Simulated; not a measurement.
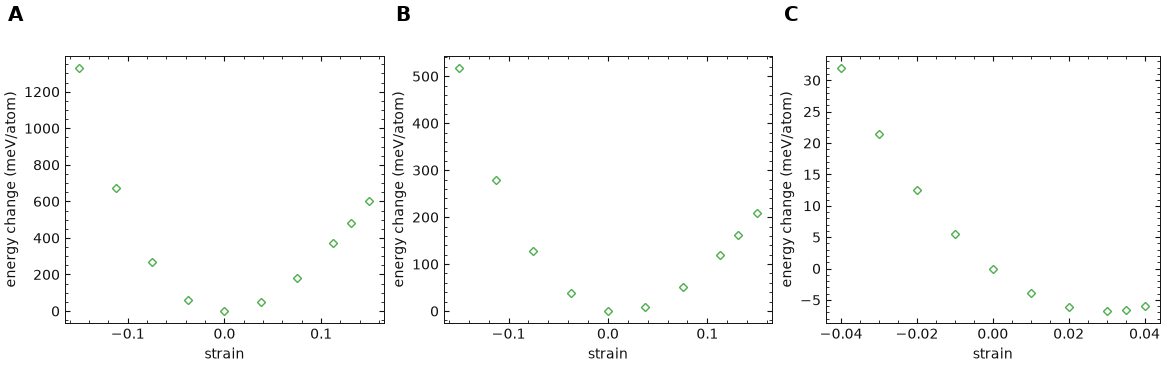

Each panel shows the energy change against strain for one of these solids: BN, P6_3mc (No. 186), 6.0 Å³/atom, strain pattern [1, 1, 0, 0, 0, 0]; GaAs, F-43m (No. 216), 22.6 Å³/atom, strain pattern [0, 0, 1, 0, 0, 0]; Ta, Im-3m (No. 229), 18.0 Å³/atom, strain pattern [0, 0, 1, 0, 0, 0].

Calculation: homogeneous strain of a crystal along one Voigt pattern with engineering shear, fractional coordinates fixed, by plane-wave density functional theory with PAW datasets, free energies less that of the undisturbed cell; scalar-relativistic. Level: PBE, no spin polarisation.

Which panel belongs to which solid?

Answer. A is BN (energy change from 0 meV/atom to 1329 meV/atom); B is Ta (energy change from 0 meV/atom to 517 meV/atom); C is GaAs (energy change from −6.77 meV/atom to 31.93 meV/atom).

For BN, limits of the calculation: reference crystal is not relaxed.

For GaAs, limits of the calculation: reference crystal is not relaxed.

For Ta, limits of the calculation: reference crystal is not relaxed.

Run times: 29 of the runs behind this (PBE single point) needed 1.7 to 12 s of wall time each (median 4.5 s), on one thread of various Arm Neoverse and Intel Xeon processors. The hosts were shared, and the program was a development build.
